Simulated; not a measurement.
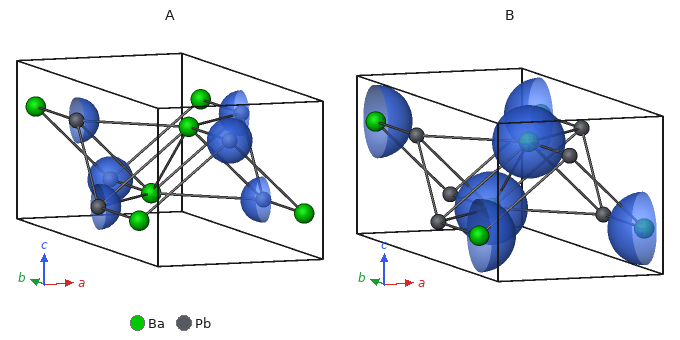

BaPb: densities of the states in two energy windows, as isosurfaces (each at a level of its own) in the conventional cell.

Space group Cmcm. Spin-orbit coupling, left out here, splits and shifts the levels of such heavy elements, by tenths of an eV up to several eV. The cell comes from a database of computed structures, not from a measurement.

Level of theory: DFT PBE, scalar-relativistic, plane waves, PAW.

Core electrons are frozen (PAW), so the fields are smoothed inside the atomic spheres.

**The windows, about the Fermi level, are −16.9 to −16.4 eV and −14.03 to −13.55 eV. Which panel shows which?**

Panel A: −16.9 to −16.4 eV, a separate group of bands (semicore or deep states), mainly Pb 5d (over 95 %).
Panel B: −14.03 to −13.55 eV, a separate group of bands (semicore or deep states), mainly Ba 5p (over 95 %).
The characters are Löwdin shares on a minimal set of atomic orbitals.

Of two timed runs behind this (inputs of 4 atoms), the shorter took 65 s of wall time and the longer 1.8 min, on one thread of Arm Neoverse N1. The hosts were shared, so the times are rough. The program was a development build.
